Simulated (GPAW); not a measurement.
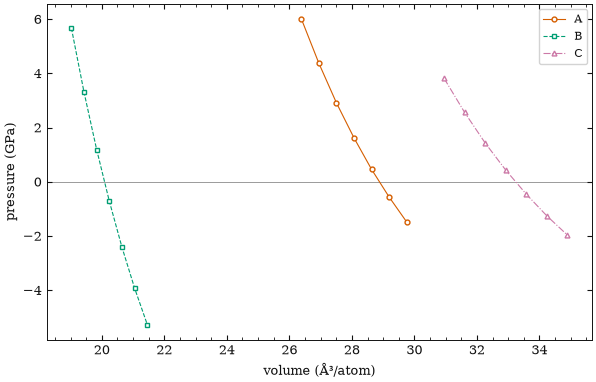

The plot gives the computed pressure against volume, with one curve for each compound, for CdTe, GaP and HgSe (all in space group F-43m (No. 216)). The labels are replaced by letters.

Computed with GPAW 26.7.0: PAW DFT in plane waves, on a grid or in atomic orbitals, no spin polarisation; energies at scaled volumes of the given cell, shape and fractions fixed, counted from the fit's minimum, third-order Birch-Murnaghan fit. Level: BP86 with D4.

| setting | value |
| --- | --- |
| occupations | Fermi–Dirac |
| smearing width | 0.05 eV |
| potentials | PAW data sets made by gpaw setup for the functional |
| wave cutoff | 600 eV |

Question: Which letter stands for which compound?

Answer: A: HgSe; B: GaP; C: CdTe.

Note: spin-orbit coupling left out, heavy elements (HgSe).

Cost: 3 timed runs behind this (BP86+D4 equation of state; inputs of 2 atoms) took 78 s to 2.7 min of wall time each, on one thread of various Arm Neoverse and Intel Xeon processors. The hosts were shared with other jobs.
